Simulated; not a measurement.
System: KF, space group Pm-3m (No. 221).

Starting cell:
```xyz
2
Lattice="3.2590 0.0000 0.0000 0.0000 3.2590 0.0000 0.0000 0.0000 3.2590" Properties=species:S:1:pos:R:3 pbc="T T T"
K     0.0000    0.0000    0.0000
F     1.6295    1.6295    1.6295
```

How it was computed, with an electronic-structure code: homogeneous strain of a crystal along one Voigt pattern with engineering shear, fractional coordinates fixed, by plane-wave density functional theory with PAW datasets, free energies less that of the undisturbed cell; scalar-relativistic. Level: PBE, no spin polarisation.

```
       setting                                                          value
   wave cutoff                                                         420 eV
        k mesh                                                          8×8×8
   occupations                                                       Gaussian
smearing width                                                        0.05 eV
       k shift                                         (0, 0, 0) (mesh steps)
         start                                                       as given
strain pattern  (1, 0, 0, 0, 0, 0) (xx yy zz yz xz xy with engineering shear)
```

Describe the result: the energy change and tensile stress summed over the strain pattern against strain. The strain takes the values −0.040, −0.030, −0.020, −0.010, 0.000, 0.010, 0.020, 0.030, 0.035, 0.040.

The energy rises on both sides of the starting structure, which is therefore the lowest of these points. The energy change is 8.24 meV/atom at strain −0.040 and 7.36 meV/atom at 0.040; the lowest computed point is at strain 0.000 (0.00 meV/atom), and no other minimum shows. The tensile stress summed over the strain pattern rises from −3.931 GPa at strain −0.040 to 3.306 GPa at 0.040, and changes sign near 0.000. The slope of stress against strain at the start, which at zero pressure is the clamped-ion constant C11, is 89.6 GPa.

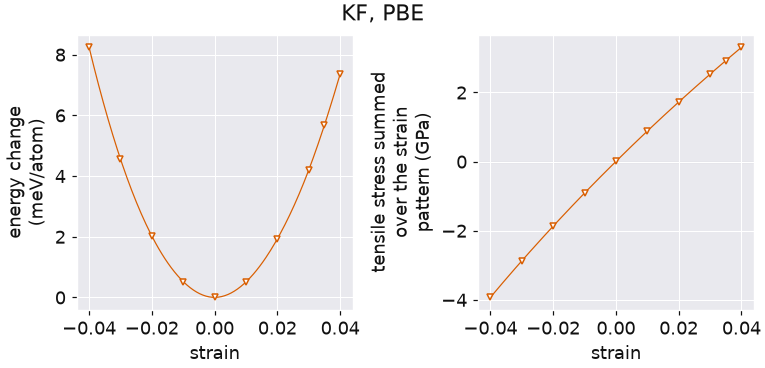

Note: reference crystal is not relaxed.

Run times: 10 of the runs behind this (PBE single point; inputs of 2 atoms) needed 1.4 to 2.7 s of wall time each (median 1.8 s), on one thread (processor not recorded). The program was a development build.
